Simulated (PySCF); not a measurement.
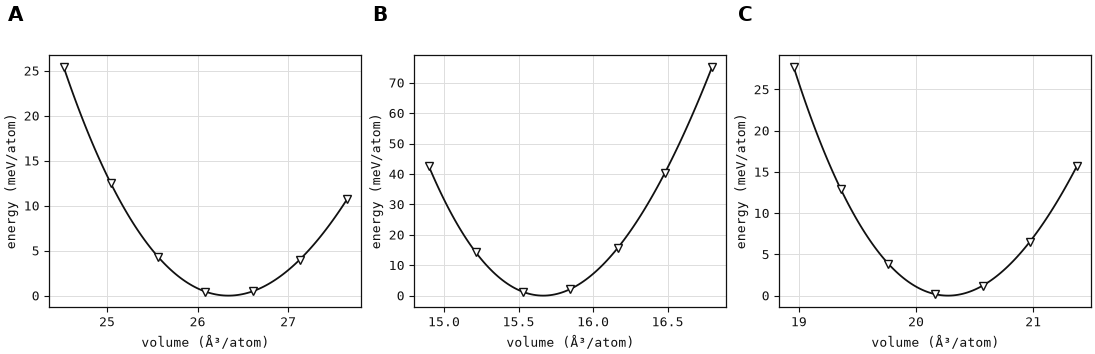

Each panel shows the energy against volume for one of these solids: PbS, Fm-3m (No. 225); Si, Fd-3m (No. 227); W, Im-3m (No. 229).

Method: periodic DFT in Gaussian orbitals, no spin polarisation; energies at scaled volumes of the given cell, shape and fractions fixed, counted from the fit's minimum, third-order Birch-Murnaghan fit (PySCF 2.14.0). Level: PBEsol.

### Which panel belongs to which solid?

A is PbS (energy from 0.45 meV/atom to 25.44 meV/atom, V0 26.34 Å³/atom, B0 57.3 GPa); B is W (energy from 1.22 meV/atom to 75.19 meV/atom, V0 15.66 Å³/atom, B0 332 GPa); C is Si (energy from 0.17 meV/atom to 27.74 meV/atom, V0 20.27 Å³/atom, B0 92.4 GPa).

For PbS, limits of the calculation: spin-orbit coupling left out, heavy elements.

For W, limits of the calculation: coarse k mesh.

Cost: 3 timed runs behind this took 2.8 to 9.9 min of wall time each, on 4 threads of various AMD EPYC and Intel Xeon processors. The hosts were shared with other jobs, which can slow a run.
